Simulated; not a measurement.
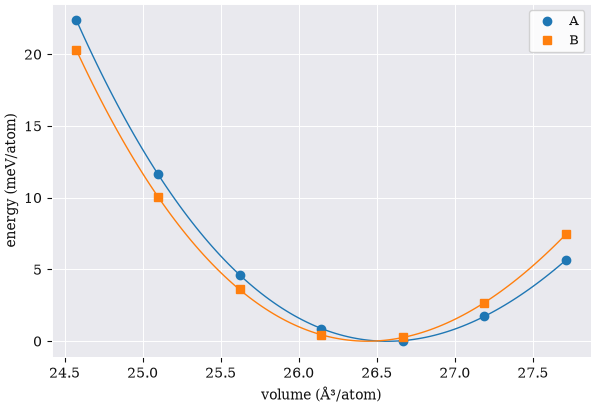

The figure compares two calculations of the energy against volume, each curve from its own zero. The first is for In, space group I4/mmm (No. 139).

The cell holds 1 atom.

Method: plane-wave DFT, no spin polarisation; energies at scaled volumes of the given cell, shape and fractions fixed, counted from the fit's minimum, third-order Birch-Murnaghan fit. Level: HSE06.

k mesh 8×8×8; occupations Fermi–Dirac; smearing width 0.05 eV; potentials built-in PAW; wave cutoff 420 eV; density cutoff 1680 eV.

In the second, the level changes from HSE06 to PBE0.

Which of A and B is the second calculation, and what did the change do?

B. The equilibrium volume falls from 26.57 to 26.44 Å³/atom (−0.5 %) and the bulk modulus rises from 40.5 to 42.8 GPa (+5.7 %).

For both, limits of the calculation: coarse k mesh; the atomic fractions, and in a volume scan the shape, are frozen while scaling, which makes layered, chain and framework solids too stiff.

V0 and the bulk modulus come from third-order Birch–Murnaghan fits.

Run times: 16 timed runs behind this took 17 s to 3.9 min of wall time each (median 24 s), on 2 threads of AMD EPYC 7R13 (Zen 3), plus one NVIDIA H100 GPU for 14 of the runs. The hosts were shared, so the times are rough. The program was a development build.
